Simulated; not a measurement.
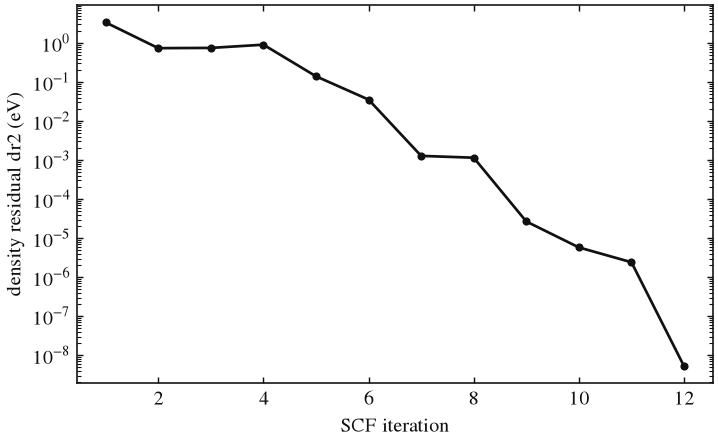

Plot: SCF iterations of a calculation: density residual dr2. AlNi3 (P6_3/mmc, 8 atoms in the cell); DFT PBE, scalar-relativistic, plane waves, PAW; cutoff 420 eV, 12×12×10 k-mesh, Gaussian smearing of 0.1 eV, collinear spins. dr2 is the charge part; the magnetisation has a residual of its own.

Not converged after 12 iterations. The residual is still falling at the last step (down to 5 × 10⁻⁹). The residual starts near 3 and ends near 5 × 10⁻⁹ eV.

Run time: the PBE single point behind this lasted 2.4 min of wall time on 2 threads of Intel Xeon at 2.5 GHz (Skylake/Cascade Lake). Shared host; development build.
